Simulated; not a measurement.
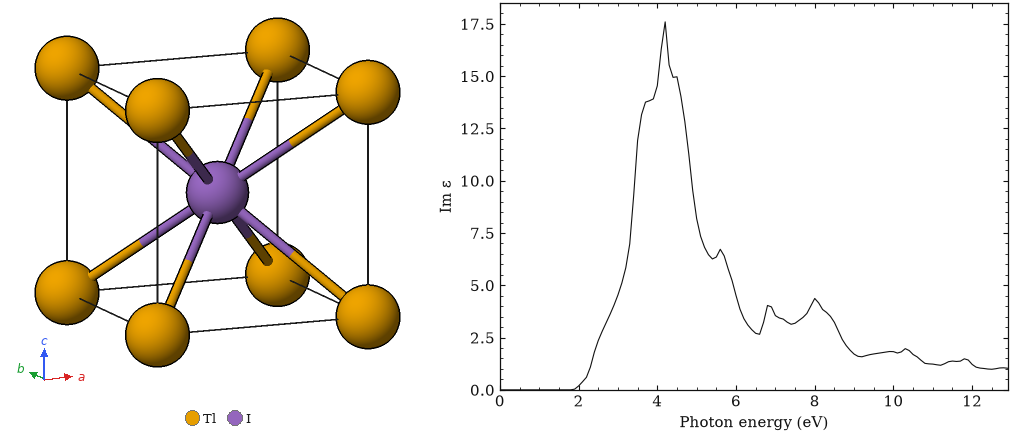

Imaginary part of the dielectric function from interband transitions, 10×10×10 mesh, 0.1 eV broadening. The structure is drawn too.

Input of the run:

```
crystal:
  lattice:
    - [4.1934017282, 0.0, 0.0]
    - [0.0, 4.1934017282, 0.0]
    - [0.0, 0.0, 4.1934017282]
  atoms:
    - { symbol: Tl, position: [0.0, 0.0, 0.0] }
    - { symbol: I, position: [0.5, 0.5, 0.5] }
basis:
  ecutwfc: 420
kpoints:
  mp_grid: { grid: [6, 6, 6] }
hamiltonian:
  xc: pbe
  dispersion: d3bj
scf:
  occupations: { method: gaussian, width: 0.01 }
  n_extra_bands: 12
output:
  eigenvalues: true
  optics: { e_range: [0, 14], sigma: 0.1, nscf_kmesh: { grid: [10, 10, 10] } }
checkpoint:
  read: start.run
  write: ck
  compress: false
  write_wavefunctions: false
  write_every: 100000
```

Launched with:
```bash
dft run input.yaml --threads 1 --pin off --max-ram 1228MiB --backend cpu --events-out ev --progress --plain --runs-dir out
```

Where does absorption set in?

The smallest direct gap is 1.97 eV; Im ε reaches a twentieth of its peak at about 2.3 eV.

Is the response isotropic?

All three diagonal components agree, so the response is isotropic.

Where are the main peaks of Im ε?

The most prominent peaks of Im ε lie at 4.2 eV (18).

Does it absorb visible light at this level?

It absorbs visible light at this level: direct transitions start within the visible range (semilocal gaps are too small, so the true onset lies higher).

Independent particles: no excitons or local fields. Spin-orbit coupling is left out, which matters for Tl and I.

Cost: the PBE+D3(BJ) single point behind this (2 atoms in its input) took 73 s (wall time) on one thread (processor not recorded). The program was a development build.
